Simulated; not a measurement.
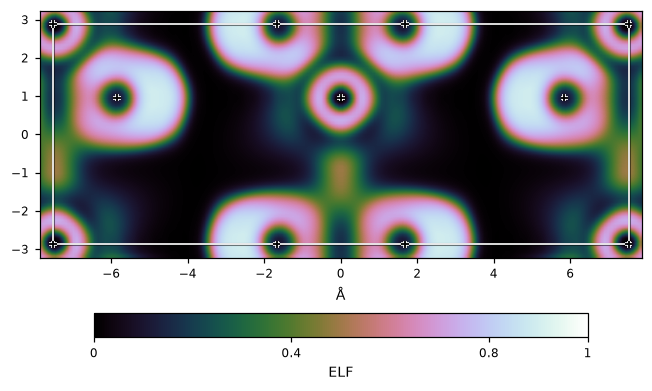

The ELF on a plane through atoms (crosses mark nuclei in the plane).

Theory: DFT PBE, scalar-relativistic, plane waves, PAW.

Candidates:
A. In$_{4}$Ga$_{3}$P$_{7}$ (cell with a defect), a = 9.08 Å, b = 9.08 Å, c = 9.08 Å, α = 72.36°, β = 72.36°, γ = 72.36°. 
B. BaTiO$_{3}$, a = 5.73 Å, b = 5.73 Å, c = 7.07 Å, α = 90.00°, β = 90.00°, γ = 120.00°. Space group R3m; computed without spin polarisation.
C. WSe$_{2}$, a = 3.32 Å, b = 3.32 Å, c = 15.04 Å, α = 90.00°, β = 90.00°, γ = 120.00°. Space group P6₃/mmc; a cell that goes back to a database of computed crystals (as listed there, or changed since), not necessarily the ambient phase.

Which candidate gave the map?

Answer. Candidate C: WSe$_{2}$ on the (110) plane of the conventional cell, which holds W and Se. W–Se (2.55 Å): the ELF is about 0.55 at the midpoint.

Cost: 3 timed runs behind this (inputs of 5 to 28 atoms) took 85 s to 2.5 min of wall time each, on 1 to 4 threads of Arm Neoverse N1 or Arm Neoverse V1. The hosts were shared, and the program was a development build.
